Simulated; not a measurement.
System: SrCd₂P₂, space group P-3m1 (No. 164).

Structure:
```xyz
5
Lattice="4.3095 0.0000 0.0000 -2.1547 3.7321 0.0000 0.0000 0.0000 7.1831" Properties=species:S:1:pos:R:3 pbc="T T T"
Sr    0.0000    0.0000    0.0000
Cd    0.0000    2.4881    4.5618
Cd    2.1547    1.2440    2.6213
P     2.1547    1.2440    5.3697
P     0.0000    2.4881    1.8134
```

How it was computed, with an electronic-structure code: Born effective charges by linear response at the zone centre, in units of the proton charge, Cartesian axes of the given cell; DFT, PBEsol, plane waves, PAW. Level: PBEsol, no spin polarisation.

| setting | value |
| --- | --- |
| periodic directions | 3 |
| potentials | PAW |
| wave cutoff | 420 eV |
| k mesh | 6×6×4 |

Predict the mean Born effective charge of each atom. The cases: Sr; Cd 1; Cd 2; P 1; P 2.

P 1 and P 2 share the largest size, 3.27 e, and the charges add up to 0.00 e. Sr is the most anisotropic: its diagonal components run from 2.37 to 3.35 e.

| atom | mean Born effective charge (e) | Born charge xx (e) | Born charge zz (e) |
| --- | --- | --- | --- |
| Sr | 2.69 | 2.365 | 3.352 |
| Cd 1 | 1.92 | 2.059 | 1.654 |
| Cd 2 | 1.92 | 2.059 | 1.654 |
| P 1 | −3.27 | −3.242 | −3.330 |
| P 2 | −3.27 | −3.242 | −3.330 |

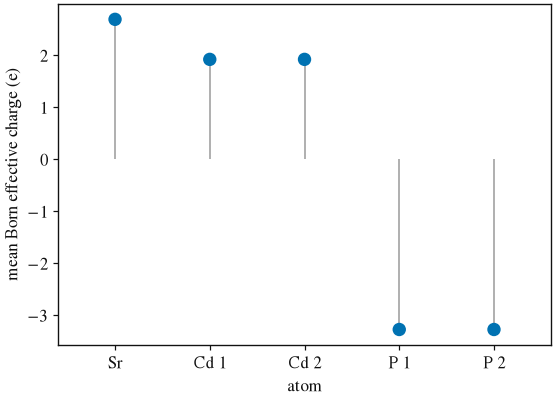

Caveats: response not fully shown to be converged on the k mesh.

The PBEsol phonon run behind this needed 3.6 min (wall time) on 4 threads of Arm Neoverse V2, with a peak memory of 3.6 GiB. The command was `dft run input.yaml --threads 4 --pin off --max-ram 5529MiB --backend cpu --events-out ev --progress --plain --runs-dir out`. The host was shared with other jobs. The program was a development build.
